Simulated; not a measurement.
# MgRh2O4: field-gradient calculation (part 1 of 2)

MgRh2O4 (Fd-3m, 14 atoms in the cell), computed with DFT, r2SCAN, plane-wave PAW, default files, scalar-relativistic, no spin polarisation.

It belongs to a series of runs on one base structure; here: functional r2SCAN at the relaxed positions.

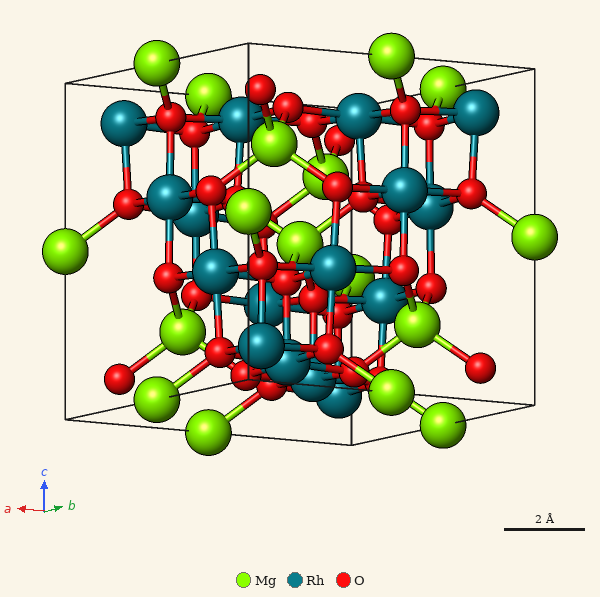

Fig. 1: The input geometry (ball-and-stick view of the cell 4 times as large as that of the calculation, set on its symmetry axes, seen at an oblique angle). Near neighbours in the crystal (not all of them lie inside the picture): Mg has 4 O at 1.99 Å; Rh has 6 O at 2.05 Å; O has 1 Mg at 1.99 Å and 3 Rh at 2.05 Å.

Input:
```yaml
crystal:
  lattice:
    - [0.0, 4.265, 4.265]
    - [4.265, 0.0, 4.265]
    - [4.265, 4.265, 0.0]
  atoms:
    - { symbol: Mg, position: [0.5, 0.5, 0.5] }
    - { symbol: Mg, position: [0.75, 0.75, 0.75] }
    - { symbol: Rh, position: [0.125, 0.125, 0.125] }
    - { symbol: Rh, position: [0.625, 0.125, 0.125] }
    - { symbol: Rh, position: [0.125, 0.125, 0.625] }
    - { symbol: Rh, position: [0.125, 0.625, 0.125] }
    - { symbol: O, position: [0.8846823701, 0.8846823701, 0.8846823701] }
    - { symbol: O, position: [0.9040471104, 0.3653176299, 0.3653176299] }
    - { symbol: O, position: [0.8846823701, 0.8846823701, 0.3459528896] }
    - { symbol: O, position: [0.3653176299, 0.9040471104, 0.3653176299] }
    - { symbol: O, position: [0.3459528896, 0.8846823701, 0.8846823701] }
    - { symbol: O, position: [0.3653176299, 0.3653176299, 0.3653176299] }
    - { symbol: O, position: [0.8846823701, 0.3459528896, 0.8846823701] }
    - { symbol: O, position: [0.3653176299, 0.3653176299, 0.9040471104] }
kpoints:
  mp_grid: { grid: [4, 4, 4] }
scf:
  occupations: { method: fermi_dirac, width: 0.02 }
hamiltonian:
  xc: r2scan
  pseudopotentials: { kind: paw }
output:
  forces: true
  stress: true
  populations: true
  efg:
    quadrupole_moments_barn: { Mg: 0.1994, O: -0.02558 }
    contact_densities: true
  write_density: true
  write_potential: true
  elf: true
  volumetric_format: npy
```

Hardware: 1 thread of Intel Xeon @ 2.50GHz (Skylake/Cascade Lake), 96 GiB of memory available, shared host.

Command:
```bash
dft run input.yaml --threads 1 --pin off --max-ram 2560MiB --backend cpu --events-out ev --progress --plain --runs-dir out
```

Output:
```
Rh: output.efg is read without spin–orbit coupling, which moves field gradients at and beside such atoms by some per cent and up to a factor of two; PAW files take it under magnetization.noncollinear and magnetization.spin_orbit
Engine: dft, x86_64-unknown-linux-gnu
Pseudopotentials: kind: paw
Pseudopotential: Mg, paw, valence charge 10, recommended cutoff 500 eV (meta_gga), Mg.paw
Pseudopotential: Rh, paw, valence charge 17, recommended cutoff 500 eV (meta_gga), Rh.paw
Pseudopotential: O, paw, valence charge 6, recommended cutoff 500 eV (meta_gga), O.paw
Functional definition: r2SCAN
  parameter k0 = 0.174
  parameter k1 = 0.065
  parameter a1 = 4.9479
  exchange = r2scan_x(k0 = k0, k1 = k1, a1 = a1)
  correlation = r2scan_c
Crystal: 14 atoms, lattice volume = 155.163 Å³
Basis set: ecut = 500 eV, 3839 PW (Γ), exchange–correlation on 180×180×180 points (64 copies of the dense FFT grid, shifted against one another)
Bands: 82, of which v1, the nominal top of the filled ones, is band 68 counted from 1 (67 counted from 0)
Symmetry: 48 space group operations
Space group: Fd-3m (ITA 227), of the structure as read, at distance tolerance 5.4e-5 Å
k-points: 8 of 64
Non-local potential: Mg, projectors of the file, l = 0: 3, l = 1: 2, l = 2: 1
Non-local potential: Rh, projectors of the file, l = 0: 3, l = 1: 2, l = 2: 2, l = 3: 1
Non-local potential: O, projectors of the file, l = 0: 2, l = 1: 2, l = 2: 1
PAW form: soft (Blöchl's): semilocal exchange-correlation on the pseudo side does not see the compensation charge
PAW frozen core: Mg, regenerated for the run's functional (the file was generated under x = pbe(κ = 0.804, μ = 0.2195149727645171), c = pbe(β = 0.06672455060314922))
PAW frozen core: Rh, regenerated for the run's functional (the file was generated under x = pbe(κ = 0.804, μ = 0.2195149727645171), c = pbe(β = 0.06672455060314922))
PAW frozen core: O, regenerated for the run's functional (the file was generated under x = pbe(κ = 0.804, μ = 0.2195149727645171), c = pbe(β = 0.06672455060314922))
PAW one-centre angular grid: Mg, 302 points (default); XC on 224 Gauss nodes
PAW one-centre angular grid: Rh, 590 points (default); XC on 160 Gauss nodes
PAW one-centre angular grid: O, 302 points (default); XC on 160 Gauss nodes
Initial density: superposition of atomic densities (neutral atoms: chi_scale 0, normalization atom), corrected by the library's trained network
Initial wavefunctions: pseudopotential atomic-orbital guess
Functional: x = r2scan, c = r2scan; τ floored in thin density (d = 2e-4 eV/Å³)
SCF iter   1: F=—  HF=-34062.387330 eV  |F-HF|=—  |Δ(HF+E_count)|=         —  Δρ=1.70e-2  dr2=3.34e-1  dr2_τ=1.10e0  ethr=1.77e-3  ⟨swp⟩=6.0  Hψ=2351  notcnv=0  defer=2
preconditioner: auto → Resta (q_TF=auto, 2.669 Å⁻¹)  ε∞=6.9  [insulator: Δε(μ)=1.556 eV  Ē_g=11.525 eV  σ=0.020 eV  W_gap=1.00  n_scr=58 (ndim 8)  ℏωp=28.0 eV  f_vac=0.077  D(μ)=0.00/eV (n_scr^D=0)  ε∞_Penn≈6.9]
SCF iter   2: F=—  HF=-34062.706330 eV  |F-HF|=—  |Δ(HF+E_count)|=   3.19e-1  Δρ=7.02e-3  dr2=2.21e-2  dr2_τ=1.42e-2  ethr=2.45e-4  ⟨swp⟩=2.0  Hψ=1179  notcnv=0  defer=45
SCF iter   3: F=—  HF=-34062.707989 eV  |F-HF|=—  |Δ(HF+E_count)|=   1.66e-3  Δρ=3.83e-3  dr2=8.54e-3  dr2_τ=1.05e-3  ethr=1.62e-5  ⟨swp⟩=2.0  Hψ=678  notcnv=0  defer=45
SCF iter   4: F=—  HF=-34062.709483 eV  |F-HF|=—  |Δ(HF+E_count)|=   1.49e-3  Δρ=6.25e-4  dr2=2.78e-4  dr2_τ=7.27e-5  ethr=6.28e-6  ⟨swp⟩=2.0  Hψ=938  notcnv=0  defer=45
SCF iter   5: F=—  HF=-34062.709482 eV  |F-HF|=—  |Δ(HF+E_count)|=   1.33e-6  Δρ=1.46e-4  dr2=1.92e-5  dr2_τ=2.90e-6  ethr=2.05e-7  ⟨swp⟩=2.0  Hψ=959  notcnv=0  defer=45
SCF iter   6: F=—  HF=-34062.709780 eV  |F-HF|=—  |Δ(HF+E_count)|=   2.98e-4  Δρ=3.02e-5  dr2=8.43e-7  dr2_τ=8.94e-8  ethr=1.41e-8  ⟨swp⟩=2.0  Hψ=960  notcnv=0  defer=45
SCF iter   7: F=-34062.709781 eV  HF=-34062.709781 eV  |F-HF|=6.41e-9  |Δ(HF+E_count)|=   4.45e-7  Δρ=6.45e-6  dr2=4.38e-8  dr2_τ=6.35e-9  ethr=7.35e-11  ⟨swp⟩=13.5  Hψ=4584  notcnv=0
SCF 1 converged in 7 iterations: F = -34062.709781 eV  dr2 = 4.38e-8
  greatest PAW one-centre occupation: 1.001 electrons in one spin orbital (limit 2), on the Rh atom at site 3 (counted from 0), in its partial waves of l = 1
SCF converged after 7 iterations
Free energy (F): -34062.709781 eV
Harris-Foulkes:  -34062.709781 eV  (|F-HF|=6.41e-9)
Internal energy: -34062.709781 eV  (E = F + TS)
E sigma→0 (E₀):  -34062.709781 eV
Fermi energy:    12.477193 eV
--- Per-component energies (eV) ---
  E_band       = -1602.772025
  E_kinetic    = 3852.241979
  E_local      = -14767.929487  (includes V_loc(G=0)·N_el)
  E_nonlocal   = 1999.980196
  E_hartree    = 5411.694358
  E_xc         = -1505.421105
  E_vxc        = -2170.655955  (∫ρ·V_xc dr)
  E_paw        = -16290.798299  (= ΣΔE_a)
  E_vpaw       = -1480.665333  (= ΣTr[D̂ρ^β])
  E_aug_tail   = 0.009967  (compensation charges beyond the density's cutoff)
  E_vtau       = 140.860083  (kinetic-family band-sum trace: ∫τ·v_τ [+ j·A + Jᵃ·Aᵃ] dr)
  E_ewald      = -12760.699609
  E_core_change = -1.787781  (= ΣΔE_core)
  E_smearing   = -0.000000  (= −TS)
  E_closure    = 0.000000  (closes the sum)
  Σ components = -34062.709781   (vs F -34062.709781, Δ=0.00e0)
--- Forces (eV/Å), atoms counted from 1 ---
  atom   1  Mg    -0.00000000    -0.00000000     0.00000000
  atom   2  Mg    -0.00000000     0.00000000     0.00000000
  atom   3  Rh     0.00000000    -0.00000000     0.00000000
  atom   4  Rh     0.00000000    -0.00000000    -0.00000000
  atom   5  Rh     0.00000000    -0.00000000    -0.00000000
  atom   6  Rh     0.00000000    -0.00000000     0.00000000
  atom   7  O      0.03559546     0.03559546     0.03559546
  atom   8  O     -0.03559546     0.03559546     0.03559546
  atom   9  O     -0.03559546    -0.03559546     0.03559546
  atom  10  O      0.03559546    -0.03559546     0.03559546
  atom  11  O      0.03559546    -0.03559546    -0.03559546
  atom  12  O     -0.03559546    -0.03559546    -0.03559546
  atom  13  O     -0.03559546     0.03559546    -0.03559546
  atom  14  O      0.03559546     0.03559546    -0.03559546
  max |Σ_I F_I| component: 1.39e-17 eV/Å
--- Stress (GPa, compression-positive) ---
        0.997602      -0.000000       0.000000
        0.000000       0.997602      -0.000000
        0.000000      -0.000000       0.997602
  P = ⅓ Tr σ = 0.9976 GPa (9.976 kbar)
--- PAW observables at the nuclei: V_zz in 10²¹ V/m², potentials from the cell's mean, atoms counted from 1 ---
  atom   1  Mg V_zz =    -0.000000   η = 0.0000   by run symmetry: forbidden   C_q = -0.0000 MHz
            electrostatic potential = -1108.132017 V   contact ρ = 7782.564424 e/Å³
  atom   2  Mg V_zz =    +0.000000   η = 0.0000   by run symmetry: forbidden   C_q = +0.0000 MHz
            electrostatic potential = -1108.132017 V   contact ρ = 7782.564424 e/Å³
  atom   3  Rh V_zz =    -2.637376   η = 0.0000   by run symmetry: allowed
            electrostatic potential = -7017.722656 V   contact ρ = 789321.269105 e/Å³
  atom   4  Rh V_zz =    -2.637376   η = 0.0000   by run symmetry: allowed
            electrostatic potential = -7017.722656 V   contact ρ = 789321.269105 e/Å³
  atom   5  Rh V_zz =    -2.637376   η = 0.0000   by run symmetry: allowed
            electrostatic potential = -7017.722656 V   contact ρ = 789321.269105 e/Å³
  atom   6  Rh V_zz =    -2.637376   η = 0.0000   by run symmetry: allowed
            electrostatic potential = -7017.722656 V   contact ρ = 789321.269105 e/Å³
  atom   7  O  V_zz =    -2.036342   η = 0.0000   by run symmetry: allowed   C_q = +1.2595 MHz
            electrostatic potential = -626.039325 V   contact ρ = 2151.621247 e/Å³
  atom   8  O  V_zz =    -2.036342   η = 0.0000   by run symmetry: allowed   C_q = +1.2595 MHz
            electrostatic potential = -626.039325 V   contact ρ = 2151.621247 e/Å³
  atom   9  O  V_zz =    -2.036342   η = 0.0000   by run symmetry: allowed   C_q = +1.2595 MHz
            electrostatic potential = -626.039325 V   contact ρ = 2151.621247 e/Å³
  atom  10  O  V_zz =    -2.036342   η = 0.0000   by run symmetry: allowed   C_q = +1.2595 MHz
            electrostatic potential = -626.039325 V   contact ρ = 2151.621247 e/Å³
  atom  11  O  V_zz =    -2.036342   η = 0.0000   by run symmetry: allowed   C_q = +1.2595 MHz
            electrostatic potential = -626.039325 V   contact ρ = 2151.621247 e/Å³
  atom  12  O  V_zz =    -2.036342   η = 0.0000   by run symmetry: allowed   C_q = +1.2595 MHz
            electrostatic potential = -626.039325 V   contact ρ = 2151.621247 e/Å³
  atom  13  O  V_zz =    -2.036342   η = 0.0000   by run symmetry: allowed   C_q = +1.2595 MHz
            electrostatic potential = -626.039325 V   contact ρ = 2151.621247 e/Å³
  atom  14  O  V_zz =    -2.036342   η = 0.0000   by run symmetry: allowed   C_q = +1.2595 MHz
            electrostatic potential = -626.039325 V   contact ρ = 2151.621247 e/Å³
--- Band table (eV; the first three rows and the last of 8) ---
  k-point 0: bands = ["-68.9900", "-68.9713", "-68.9713", "-68.9713", "-65.5741", "-65.5740", "-36.2920", "-36.1477", "-36.1477", "-36.1477", "-36.0723", "-36.0723", "-36.0237", "-36.0237", "-36.0237", "-36.0038", "-36.0038", "-36.0038", "-30.6890", "-30.6890", "-30.6890", "-30.6876", "-30.6876", "-30.6876", "-9.0140", "-8.1366", "-8.1366", "-8.1366", "-7.8159", "-7.7042", "-7.7042", "-7.7042", "3.5408", "4.4864", "4.4864", "4.4864", "5.4465", "5.4465", "5.7447", "6.0992", "6.0992", "6.0992", "6.2756", "6.2756", "6.4875", "6.4875", "6.4875", "7.7303", "7.7303", "7.7303", "8.2525", "8.2525", "8.2525", "8.8867", "8.8867", "8.8867", "9.2365", "9.2365", "10.4399", "10.4399", "10.4399", "10.5795", "11.1560", "11.1560", "11.1560", "11.5332", "11.5332", "11.5332", "14.5897", "14.5897", "14.5897", "14.6558", "14.6558", "14.8667", "14.8667", "14.8667", "15.2193", "19.0100", "19.0100", "19.0100", "19.9887", "19.9887"]
```

Time and hardware: the run behind this (14 atoms in its input) took 21 s (wall time) on one thread of Intel Xeon Platinum 8259CL (Skylake/Cascade Lake). The machine was shared with other jobs. The program was a development build.
